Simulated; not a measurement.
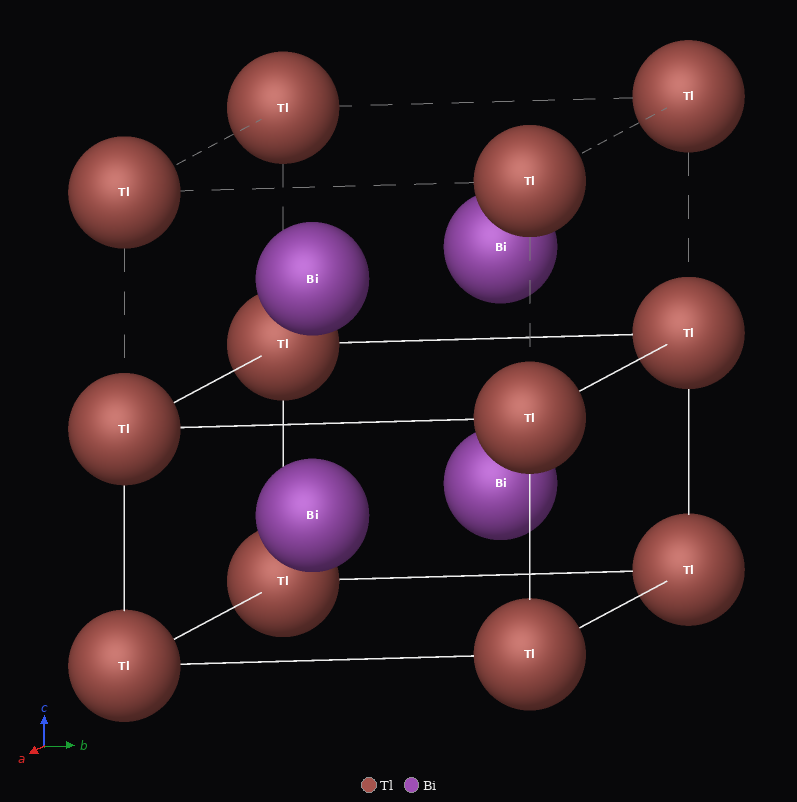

The figure gives a spheres-only picture of the atoms, viewed slightly off an axis. The picture spans 1×1×2 cells, one conventional unit cell being drawn with solid lines.

Caption:

The structure is one of TlBi₂. Symmetry: P6/mmm (No. 191), primitive hexagonal lattice. It adopts the structure known as AlB₂ type. The cell has 3 atoms, namely 1 Tl, 2 Bi.

Origin of the cell: a structure listed in the Materials Project. Earlier steps of the study may have refined or changed the cell and positions. The program was used for an electronic-structure calculation on it.

Time and hardware: the PBE single point behind this (3 atoms in its input) needed 4.2 s (wall time) on one thread (processor not recorded). The program was a development build.
